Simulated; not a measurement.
Take the following structure.

```yaml
crystal:
  lattice:
    - [4.17518, 0.00000, 0.00000]
    - [-2.08759, 3.61581, 0.00000]
    - [0.00000, 0.00000, 16.90663]
  atoms:
    - { symbol: Ge, position: [0.00000, 0.00000, 0.33903] }
    - { symbol: Ge, position: [0.00000, 0.00000, 0.66097] }
    - { symbol: Sb, position: [0.33333, 0.66667, 0.11729] }
    - { symbol: Sb, position: [0.66667, 0.33333, 0.88271] }
    - { symbol: Te, position: [0.00000, 0.00000, 0.00000] }
    - { symbol: Te, position: [0.33333, 0.66667, 0.77965] }
    - { symbol: Te, position: [0.66667, 0.33333, 0.22035] }
    - { symbol: Te, position: [0.33333, 0.66667, 0.42204] }
    - { symbol: Te, position: [0.66667, 0.33333, 0.57796] }
```

Interpret the file: composition, symmetry and coordination.

The material is Ge$_{2}$Sb$_{2}$Te$_{5}$. Symmetry: P-3m1 (No. 164), primitive hexagonal lattice. It has 9 atoms to the cell (2 Ge, 2 Sb, 5 Te). Ge is linked to six Te in a distorted octahedral arrangement at 2.79 to 3.14 Å. The coordination shell of Sb holds six Te in an octahedral arrangement at 2.97 to 3.12 Å. Te takes three kinds of site: 1a with six Sb in a distorted octahedral arrangement at 3.12 Å; 2d with three Ge and three Sb in a distorted octahedral arrangement (3.14 Å to Ge, 2.97 Å to Sb); 2d with three Ge in a trigonal pyramidal arrangement at 2.79 Å. The contacts within bonding distance build Ge2Sb2Te5 layers parallel to (001).

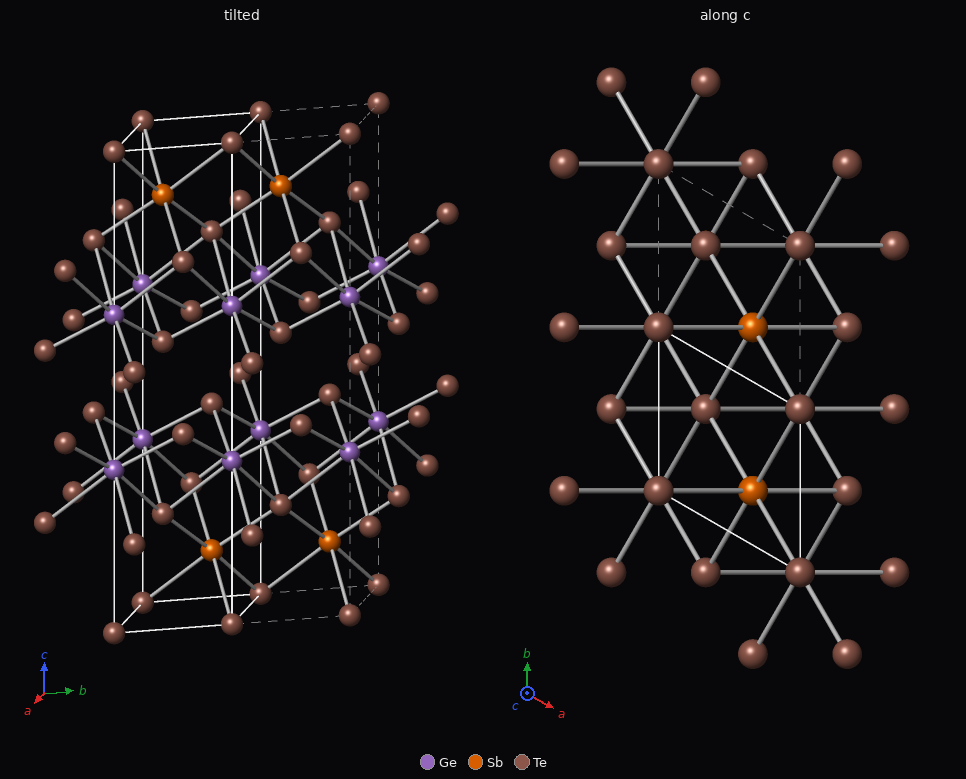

Crystal structure, ball-and-stick style, seen slightly off an axis and along the c axis. 1×2×1 cells are drawn; the solid outline is the conventional unit cell. Some atoms of the next cells are drawn as well.

Starting structure: a structure listed in the Materials Project. The picture shows the end point of a geometry optimisation with DFT LDA, scalar-relativistic, plane waves, PAW.

Timing: the LDA cell relaxation behind this (9 atoms in its input) took 5 min (wall time) on 2 threads of Arm Neoverse V1, with a peak memory of 1 GiB. Launch command: `dft run input.yaml --threads 2 --pin off --max-ram 5120MiB --backend cpu --events-out ev --progress --plain --runs-dir out`. The host was shared, and the program was a development build.
